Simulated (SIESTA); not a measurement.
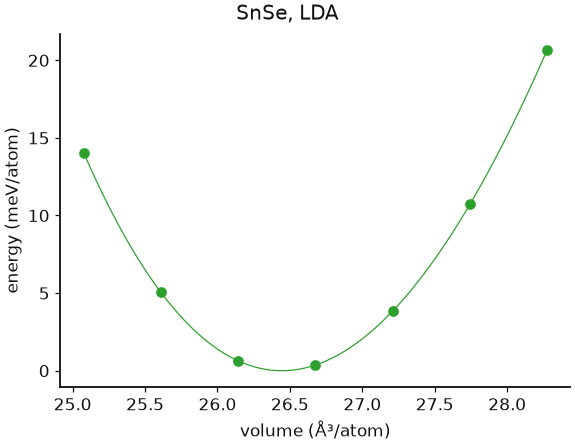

Caption: Energy against volume for SnSe, space group Pnma (No. 62).

A third-order Birch–Murnaghan fit gives V0 = 26.44 Å³/atom, B0 = 58.3 GPa and B′ = 3.9. The energy is 14.04 meV/atom at volume 25.08 Å³/atom and 20.68 meV/atom at 28.28 Å³/atom; the lowest computed point is at volume 26.68 Å³/atom (0.36 meV/atom).

Computed with SIESTA 5.4.2: DFT in numerical atomic orbitals with pseudopotentials, no spin polarisation; energies at scaled volumes of the given cell, shape and fractions fixed, counted from the fit's minimum, third-order Birch-Murnaghan fit. Level: LDA.

```tsv
setting	value
k mesh	2×4×4
occupations	Fermi–Dirac
smearing width	0.05 eV
potentials	PseudoDojo 0.4 standard, converted to PSML, two zetas on semicore shells
program settings	basis DZP, mesh cutoff 500 Ry
```

The given structure:
```
CELL_PARAMETERS angstrom
11.42000 0.00000 0.00000
0.00000 4.19000 0.00000
0.00000 0.00000 4.46000
ATOMIC_POSITIONS crystal
Sn 0.87700 0.75000 0.90900
Sn 0.62300 0.25000 0.40900
Sn 0.37700 0.75000 0.59100
Sn 0.12300 0.25000 0.09100
Se 0.64300 0.75000 0.98400
Se 0.85700 0.25000 0.48400
Se 0.14300 0.75000 0.51600
Se 0.35700 0.25000 0.01600
```

Caveats: mulliken charges mean little with such far-reaching orbitals; the atomic fractions, and in a volume scan the shape, are frozen while scaling, which makes layered, chain and framework solids too stiff.

Cost: the LDA equation of state behind this (8 atoms in its input) took 9.9 min of wall time on one thread of Intel Xeon 6975P-C (Granite Rapids). The host was shared with other jobs, which can slow a run.
